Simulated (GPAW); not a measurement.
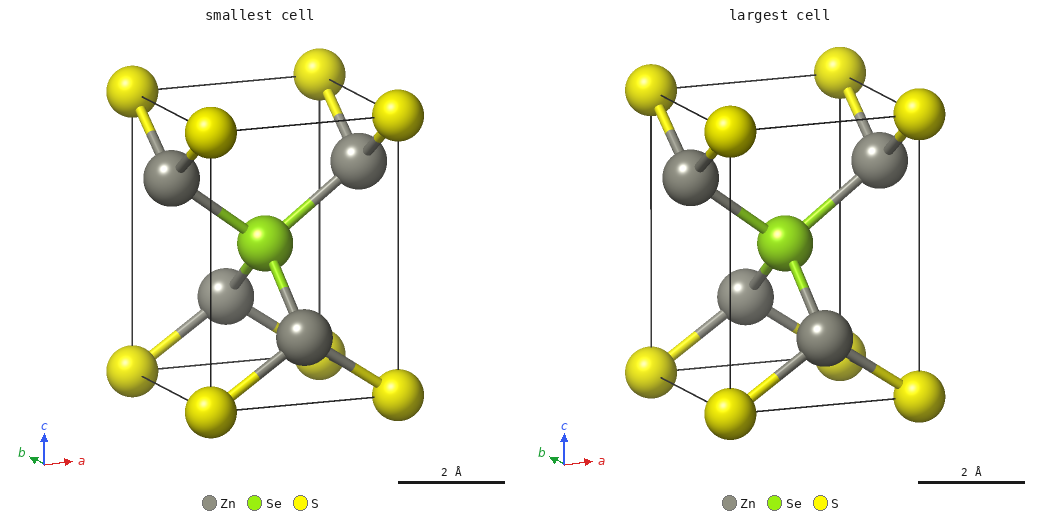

Zn2SeS, space group P-4m2 (No. 115), relaxed (cell and atoms, zero pressure) with five choices of dispersion term on top of PBEsol; the smallest and the largest of the relaxed conventional cells are drawn to one scale (sticks follow a distance rule). The start was a structure listed in the Materials Project. It needn't be the stable form of this composition.

Alike in all runs: GPAW 26.7.0; functional PBEsol; potentials PAW data sets generated in the run's folder for this functional; cutoff 600 eV; k mesh 5 × 5 × 4 on the run's cell of 4 atoms; occupations fermi-dirac, width 0.05 eV; no spin polarisation; no spin-orbit coupling.

```tsv
level	volume (Å³/atom)	a (Å)	c (Å)	gap (eV)
D4	20.33	3.862	5.453	1.63
D3(BJ)-ATM	20.23	3.856	5.444	1.65
D3	?	?	?	?
none	20.73	3.887	5.488	1.56
D3(BJ)	20.14	3.850	5.436	1.67
```

Question: Fill in the row of D3.

Answer: Volume 20.16 Å³/atom; a 3.851 Å; c 5.437 Å; gap 1.67 eV. That is between D3(BJ) and D3(BJ)-ATM in volume.

Question: Order the levels by the relaxed volume, smallest first.

Answer: D3(BJ) (20.14 Å³/atom), D3 (20.16 Å³/atom), D3(BJ)-ATM (20.23 Å³/atom), D4 (20.33 Å³/atom), none (20.73 Å³/atom). Rows within a few tenths of a per cent can't be told apart.

Gaps are the least found on the k-mesh, which misses some points of high symmetry; where the band edges lie there, the true gap is smaller, at times by an eV.

Caveat: later steps reuse the first step's grids; semilocal functionals give gaps below the measured ones.

Time and hardware: 5 timed runs behind this (inputs of 4 atoms) needed 73 to 97 s of wall time each (median 90 s), on one thread of Intel Xeon Platinum 8488C (Sapphire Rapids). Of these: PBEsol+D4 cell relaxation, 73 s; PBEsol cell relaxation, 81 s; PBEsol+D3(BJ) cell relaxation, 90 s; PBEsol+D3 cell relaxation, 94 s. Each time covers all that its run computed. The hosts were shared, so the times are rough.
